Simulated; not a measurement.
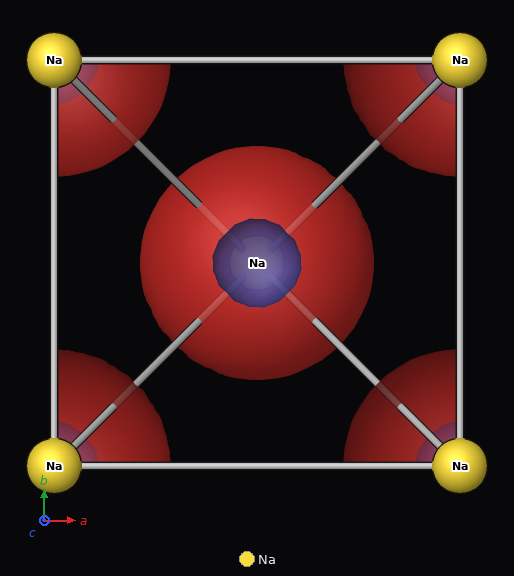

*Na. Bonding charge density, ρ(crystal) − Σ ρ(neutral atoms): blue surfaces at +0.005 and red ones at −0.005 e/Å³, in the conventional cell seen along the c axis (the regions close to the nuclei are left out). Cores are masked to 1.0 Å (Na).*

Space group I4/mmm. This isn't the usual form at ambient conditions. The cell comes from a database of computed structures, not from a measurement.

These are results of an electronic-structure code, DFT PBE, scalar-relativistic, plane waves, PAW, not measurements.

The plotted fields are those of the smooth pseudo-waves, so they aren't physical inside the PAW spheres.

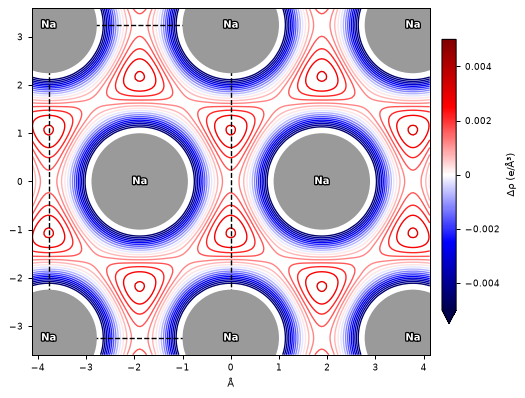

Also shown: a map on the (101̄) plane of the conventional cell, with grey discs over the atomic cores.

**Read the map: where is density gained and where lost?**

Over the whole cell, outside the masked cores, the largest gain, 0.005 e/Å³, lies 2.6 Å from a sodium nucleus (the plane drawn doesn't reach it), and the largest loss lies at the edge of the masked core of Na. The rearranged charge, half the integral of |Δρ|, is about 0.05 e an atom.

**Does the calculation give a gap?**

It is a metal at this level of theory.

Timing: the run behind this took 8.1 s (wall time) on one thread of Arm Neoverse V2, with a peak memory of 0.31 GiB. The command was `dft run input.yaml --threads 1 --pin off --max-ram 2560MiB --backend cpu --events-out ev --progress --plain --runs-dir out`. The host was shared, so the time is rough. The program was a development build.
